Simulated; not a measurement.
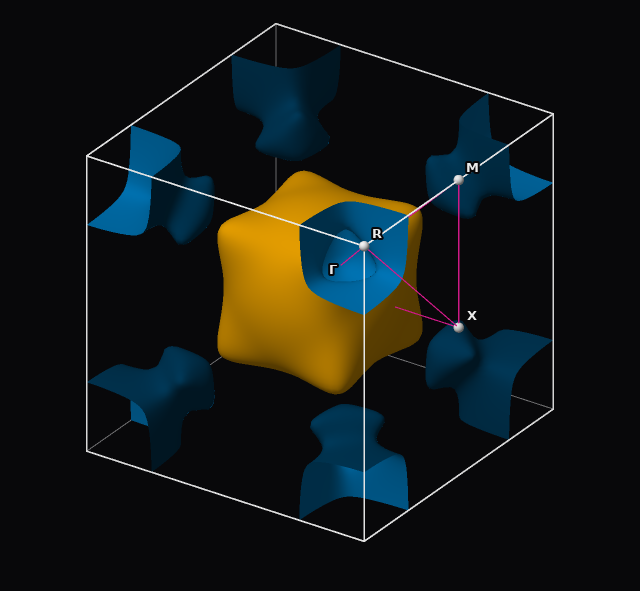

A computed Fermi surface in the first Brillouin zone. Each colour is one band. The brighter face of a sheet looks towards empty states.

> Which lattice has this zone with these labels?

Simple cubic.

> What do the sheets look like?

The blue sheet: one hole pocket centred at R (11 % of the zone).
The yellow sheet: one electron pocket centred at Γ (11 % of the zone).
A pocket cut by a face of the zone is counted once with the part on the opposite face.

The surface was computed for ThTe (space group Pm-3m, No. 221); other compounds with the same structure and electron count can look alike.

Level of theory: DFT PBE, spin-orbit coupling, plane waves, PAW; levels and slopes on a dense k mesh at the converged density. Non-magnetic. With an inversion centre and no moment every band is doubly degenerate; a pair is shown and named once. The levels come from a k mesh of 28×28×28 points. Unrelaxed database geometry.

Necks and pockets thinner than about two mesh steps aren't resolved, so separate pockets may in truth be joined.

Run time: the run behind this (2 atoms in its input) took 2 min of wall time on one thread of AMD EPYC 9R45 (Zen 5), with a peak memory of 1.5 GiB. Launch command: `dft run input.yaml --threads 1 --pin off --max-ram 3072MiB --backend cpu --events-out ev --progress --plain --runs-dir out`. The host was shared, so the time is rough. The program was a development build.
